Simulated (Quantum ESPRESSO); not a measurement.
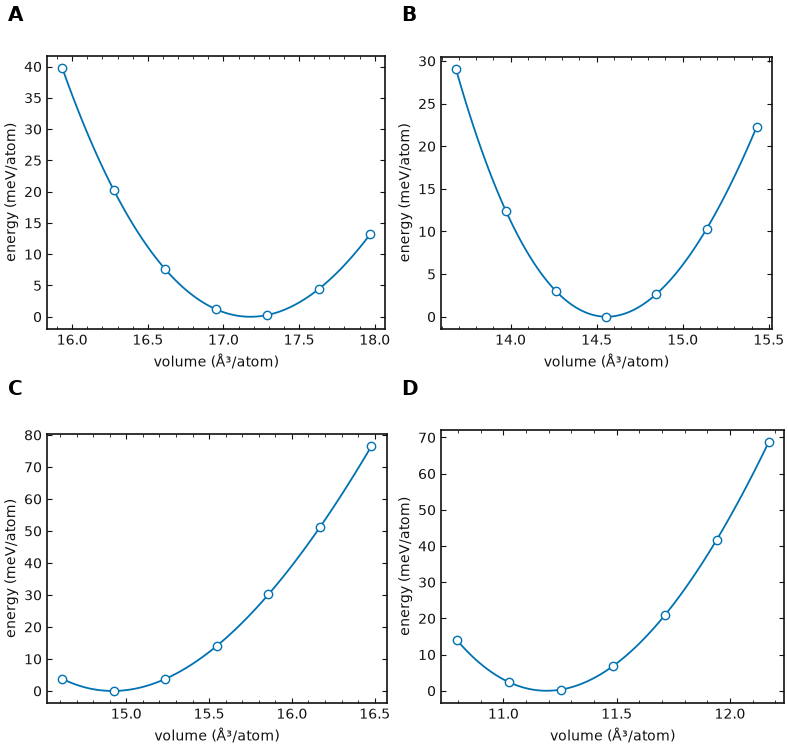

Each panel shows the energy against volume for one of these solids: CuAu, P4/mmm (No. 123); HfN, Fm-3m (No. 225); LaC₂, I4/mmm (No. 139); Pd, Im-3m (No. 229).

Method: plane-wave DFT, no spin polarisation; energies at scaled volumes of the given cell, shape and fractions fixed, counted from the fit's minimum, third-order Birch-Murnaghan fit (Quantum ESPRESSO 7.5). Level: r2SCAN.

### Match the panels to the solids.

A is LaC₂ (energy from 0.29 meV/atom to 39.74 meV/atom, V0 17.18 Å³/atom, B0 125 GPa); B is CuAu (energy from −0.01 meV/atom to 29.04 meV/atom, V0 14.56 Å³/atom, B0 155 GPa); C is Pd (energy from 0.00 meV/atom to 76.50 meV/atom, V0 14.92 Å³/atom, B0 186 GPa); D is HfN (energy from 0.31 meV/atom to 68.71 meV/atom, V0 11.19 Å³/atom, B0 299 GPa).

For CuAu, limits of the calculation: coarse k mesh; potentials made for another functional; spin-orbit coupling left out, heavy elements; the atomic fractions, and in a volume scan the shape, are frozen while scaling, which makes layered, chain and framework solids too stiff.

For HfN, limits of the calculation: potentials made for another functional.

For LaC₂, limits of the calculation: coarse k mesh; potentials made for another functional; the atomic fractions, and in a volume scan the shape, are frozen while scaling, which makes layered, chain and framework solids too stiff.

For Pd, limits of the calculation: coarse mesh; potentials made for another functional.

Time and hardware: 4 timed runs behind this (r2SCAN equation of state) took 10 to 29 min of wall time each, on 2 MPI ranks of Arm Neoverse V2 or Intel Xeon 6975P-C (Granite Rapids). Launch command: `OMP_NUM_THREADS=1 mpirun -n 2 pw.x -nk 2 -in pw.in > pw.out`. The hosts were shared with other jobs, which can slow a run.
